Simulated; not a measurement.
# Calculations on EuAl2Si2

### Relaxation

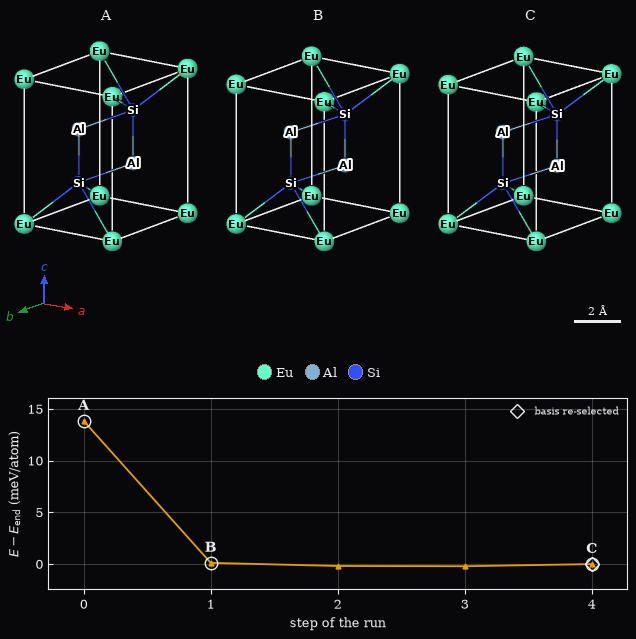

Frames of a relaxation of a crystal of EuAl$_{2}$Si$_{2}$ (set up in P-3m1), marked on the history of the run. A ball-and-stick model of the cell of the calculation, seen from a free direction.

These are results of DFT PBE, scalar-relativistic, plane waves, PAW, not measurements. (plane-wave cutoff 420 eV; k-point mesh 9 × 9 × 4; occupations gaussian; smearing width 0.05 eV; collinear spin; cell and atoms relaxed; force threshold 0.005 eV/Å; at most 80 steps)

What happens along the run?

Answer. After 3 accepted moves (4 points after the start) the energy has fallen by 13.8 meV per atom. The largest force component left free by the constraints goes from 0.42 to 0.0036 eV/Å. The pressure goes from −2.37 to −0.03 GPa. At 1 point the geometry stayed and the basis and grid were re-selected for the new cell (energy shift of 0.2 meV per atom at most each time). The largest moves relative to the cell, 0.028 Å, are those of Al atoms. Largest moves by element: Al 0.028 Å, Si 0.024 Å. Eu stays in place. Cell: a = b unchanged at 4.195 Å, c 7.283 → 7.013 Å (−3.7 %). Volume −3.7 %. Some distances before and after: Al–Si 2.681 → 2.586 Å, Eu–Si 3.082 → 3.053 Å, Al–Si 2.548 → 2.524 Å. The space group stays P-3m1 (No. 164). Energy changes below include the shifts from bases selected anew. From step 0 to 1: Si atoms move most (0.03 Å), volume −3.6 %, energy −13.7 meV per atom. From step 1 to 4: volume −0.1 %, energy −0.1 meV per atom.

| step | E − E(0), meV/atom | largest force component, eV/Å | pressure, GPa | volume, Å³/atom | note |
| --- | --- | --- | --- | --- | --- |
| 0 | 0.00 | 0.4233 | -2.37 | 22.198 |  |
| 1 | -13.72 | 0.0898 | -0.01 | 21.406 |  |
| 2 | -14.03 | 0.0337 | 0.00 | 21.352 |  |
| 3 | -14.05 | 0.0036 | -0.02 | 21.375 |  |
| 4 | -13.84 | 0.0036 | -0.03 | 21.375 | same geometry, new basis |

Limits of the set-up: 4f states are treated without a Hubbard U.

### Relaxation

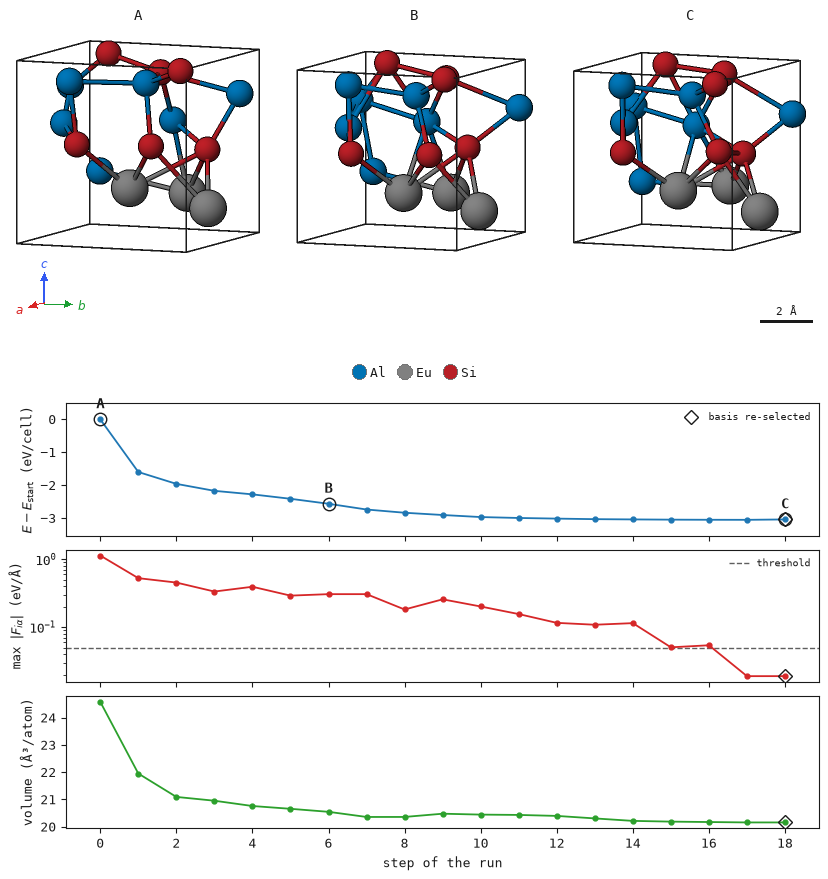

Frames of a relaxation of an amorphous cell of composition EuAl₂Si₂ (coarse preliminary run), marked on the history of the run. A ball-and-stick model of the cell of the calculation, seen slightly off an axis.

All numbers below come from an electronic-structure code, DFT PBE, scalar-relativistic, plane waves, PAW.

The input:
```yaml
crystal:
  lattice:
    - [7.170744778, 0.0, 0.0]
    - [0.0, 7.170744778, 0.0]
    - [0.0, 0.0, 7.170744778]
  atoms:
    - { symbol: Al, position: [0.7527338714, 0.65560784, 0.8804818071] }
    - { symbol: Al, position: [0.2554209802, 0.9957686643, 0.7864537649] }
    - { symbol: Al, position: [0.60034817, 0.1051446525, 0.6210972199] }
    - { symbol: Al, position: [0.182865248, 0.138179566, 0.3159544503] }
    - { symbol: Al, position: [0.9569372792, 0.2923054318, 0.8956431015] }
    - { symbol: Al, position: [0.1826908414, 0.5690768034, 0.6137928447] }
    - { symbol: Eu, position: [0.5800510529, 0.4860157853, 0.2808412956], spin: 7.34 }
    - { symbol: Eu, position: [0.6028669518, 0.9578351085, 0.1953362055], spin: 7.34 }
    - { symbol: Eu, position: [0.0728871752, 0.6091837404, 0.2059585226], spin: 7.34 }
    - { symbol: Si, position: [0.8281323165, 0.7175110971, 0.5469228061] }
    - { symbol: Si, position: [0.3672457924, 0.2695933559, 0.9839070032] }
    - { symbol: Si, position: [0.9028002205, 0.311945943, 0.5466115266] }
    - { symbol: Si, position: [0.3815025324, 0.8583217287, 0.4875419266] }
    - { symbol: Si, position: [0.9703638381, 0.9523028936, 0.9840483403] }
    - { symbol: Si, position: [0.405777437, 0.5936555976, 0.9000801789] }
basis:
  ecutwfc: 420
kpoints:
  mp_grid: { grid: [1, 1, 1] }
hamiltonian:
  xc: pbe
scf:
  occupations: { method: gaussian, width: 0.05 }
  lower_state_search: "off"
output:
  forces: true
  stress: true
  eigenvalues: true
  populations: true
  hubbard: { sites: [{ species: Eu, l: f }] }
magnetization:
  spin_polarized: true
relax:
  adjacent_minimum: "off"
  f_tol: 0.05
  max_steps: 45
  cell: { stress_tol: 0.3, fix: [shape] }
```

Run as
```bash
dft run input.yaml --threads 8 --pin off --max-ram 14336MiB --backend cpu --events-out ev --progress --plain --runs-dir out
```

> What happens along the run?

The largest move relative to the cell is that of Al6, 0.95 Å roughly along [1 −1 0]. By element the largest moves are Al 0.95 Å, Si 0.77 Å, Eu 0.51 Å. The drawn cell changes as follows: a = b = c 7.171 → 6.712 Å (−6.4 %); the volume changes by −18.0 %. Some distances before and after: Al2–Al6 4.325 → 2.940 Å, Al6–Si10 2.798 → 4.161 Å, Si14–Si15 4.090 → 2.830 Å, Al2–Si12 3.807 → 2.714 Å. New near contacts form, among them: Al5–Eu8 (4.10 → 3.03 Å). Bond angles that change, for instance: Al1–Si15–Al6 124.8° → 86.4°, Al6–Si15–Eu7 157.4° → 120.1°, Al2–Si14–Eu8 170.8° → 134.6°. The energy falls by 3.038 eV per cell of the calculation in 17 accepted moves (18 points after the start). Largest force component left free by the constraints: 1.1 eV/Å at the start, 0.019 eV/Å at the end. Pressure: −5.84 GPa at the start and −0.05 GPa at the end. At 1 point the geometry stayed and the basis and grid were re-selected for the new cell (energy shift of 11.8 meV per cell of the calculation at most each time). From step 0 to 6: Al5 moves most (0.73 Å), volume −16.4 %, energy −2.563 eV per cell of the calculation. From step 6 to 18: Al4 moves most (0.69 Å), volume −1.9 %, energy −0.475 eV per cell of the calculation.

| step | E − E(0), meV/atom | largest force component, eV/Å | pressure, GPa | volume, Å³/atom | note |
| --- | --- | --- | --- | --- | --- |
| 0 | 0.00 | 1.1384 | -5.84 | 24.581 |  |
| 1 | -106.59 | 0.5281 | -1.39 | 21.952 |  |
| 2 | -130.59 | 0.4547 | 0.56 | 21.094 |  |
| 3 | -144.69 | 0.3351 | 0.33 | 20.955 |  |
| 4 | -151.83 | 0.3943 | 0.12 | 20.761 |  |
| 5 | -160.77 | 0.2917 | -0.23 | 20.659 |  |
| 6 | -170.86 | 0.3067 | -0.26 | 20.548 |  |
| 7 | -182.49 | 0.3067 | 0.20 | 20.359 |  |
| 8 | -189.01 | 0.1822 | 0.33 | 20.360 |  |
| 9 | -193.58 | 0.2572 | 0.15 | 20.479 |  |
| 10 | -197.73 | 0.2017 | -0.15 | 20.446 |  |
| 11 | -199.60 | 0.1559 | 0.02 | 20.434 |  |
| 12 | -200.88 | 0.1157 | 0.01 | 20.398 |  |
| 13 | -201.99 | 0.1085 | 0.03 | 20.306 |  |
| 14 | -202.52 | 0.1146 | -0.08 | 20.216 |  |
| 15 | -202.99 | 0.0504 | 0.01 | 20.188 |  |
| 16 | -203.23 | 0.0540 | 0.05 | 20.174 |  |
| 17 | -203.35 | 0.0189 | -0.01 | 20.159 |  |
| 18 | -202.56 | 0.0189 | -0.05 | 20.159 | same geometry, new basis |

Limits of the set-up: the periodic images lie only 7.2 Å apart, so the values are limited by the cell's size; 4f states are treated without a Hubbard U.

### Dynamics

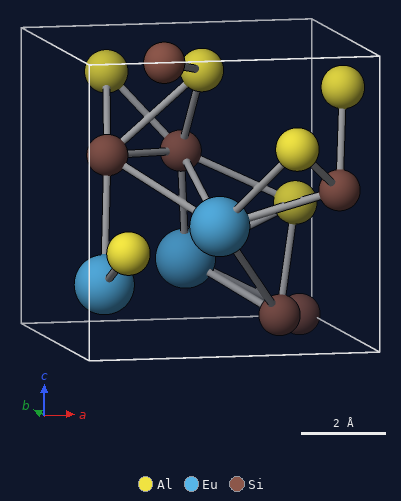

Starting frame of a dynamics run of an amorphous cell of composition EuAl₂Si₂ (15 atoms in the cell). A ball-and-stick model of the simulation cell, seen slightly off an axis. Bonds to atoms that aren't drawn are left out.

The calculation used an electronic-structure code, DFT PBE, scalar-relativistic, plane waves, PAW.

Input file:
```yaml
crystal:
  lattice:
    - [7.170744778, 0.0, 0.0]
    - [0.0, 7.170744778, 0.0]
    - [0.0, 0.0, 7.170744778]
  atoms:
    - { symbol: Al, position: [0.8607670739, 0.6602452251, 0.4219100099] }
    - { symbol: Al, position: [0.2451994952, 0.8099225645, 0.8643019926] }
    - { symbol: Al, position: [0.7190361894, 1.0241272319, 0.6853313222] }
    - { symbol: Al, position: [0.1333914439, 0.0066028009, 0.3531345876] }
    - { symbol: Al, position: [0.9461505339, 0.3258653142, 0.8518032909] }
    - { symbol: Al, position: [0.4995733513, 0.4916009577, 0.901444578] }
    - { symbol: Eu, position: [0.5238164398, 0.3313088213, 0.3919645849], spin: 7.34 }
    - { symbol: Eu, position: [0.5381282028, 0.8957757107, 0.2132513494], spin: 7.34 }
    - { symbol: Eu, position: [0.1594502434, 0.4728929986, 0.1885717651], spin: 7.34 }
    - { symbol: Si, position: [0.1849979383, 0.5383758758, 0.6172872048] }
    - { symbol: Si, position: [0.2906205791, 0.1523636713, 0.9751199096] }
    - { symbol: Si, position: [0.9223829888, 0.2732858386, 0.5104738926] }
    - { symbol: Si, position: [0.4859426891, 0.7442363611, 0.5975864618] }
    - { symbol: Si, position: [0.9465800569, -0.0357021492, 0.003609388] }
    - { symbol: Si, position: [0.8017796168, 0.6396543375, 1.0458040597] }
basis:
  ecutwfc: 420
kpoints:
  mp_grid: { grid: [1, 1, 1] }
hamiltonian:
  xc: pbe
scf:
  occupations: { method: gaussian, width: 0.1 }
  lower_state_search: "off"
  convergence: { dr2_threshold: 1.0e-06 }
output:
  forces: true
  stress: true
  eigenvalues: true
  populations: true
magnetization:
  spin_polarized: true
md:
  timestep: 3.0
  n_steps: 240
  ensemble: nvt_langevin
  friction: 0.04
  temperature: 2400
  initial_velocities: maxwell_boltzmann
  seed: 156915
```

Launched with:
```bash
dft run input.yaml --threads 8 --pin off --max-ram 14336MiB --backend cpu --events-out ev --progress --plain --runs-dir out
```

Predict how the run goes.

Answer. Over the second half the temperature averages 2484 K (spread ±458 K). The potential energy in the second half lies on average 173 meV per atom above the first frame. The mean pressure there is −1.7 GPa. Root-mean-square distances from the starting positions over the second half, with the common drift of all atoms taken out: Al 1.25 Å, Si 1.05 Å, Eu 0.80 Å. That is a large part of the typical shortest distance between atoms in the first frame, about 2.6 Å and still growing: the atoms leave their places as in a liquid. Bond changes: 2 Si–Si bonds form between 204 fs and 438 fs; 4 Si–Si bonds break between 321 fs and 705 fs; one Si–Si contact opens and closes in turn.

Along the run (each row but the first and the last is the mean over the interval that it begins):

```csv
time (fs),potential energy (meV/atom),T (K),p (GPa)
0.0,0.0,2240,-4.7
120.0,253.7,2293,-1.7
240.0,126.9,2820,-3.0
360.0,233.4,2721,-0.5
480.0,158.3,2306,-1.9
600.0,130.2,2433,-2.6
720.0,101.7,2179,-2.7
```

The paths of the atoms:

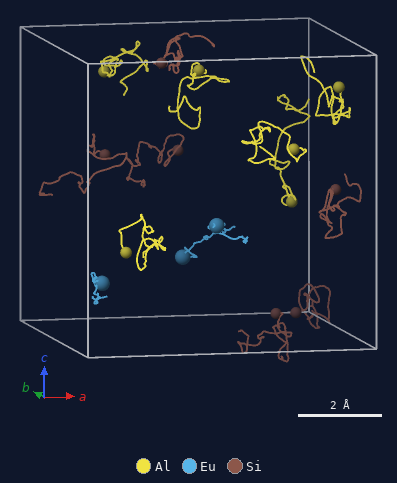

Limits of the set-up: the periodic images lie only 7.2 Å apart, so the values are limited by the cell's size; 4f states are treated without a Hubbard U.

Cost: 5.6 min on 8 threads of Arm Neoverse V1, on a shared host, peak memory 0.57 GiB.
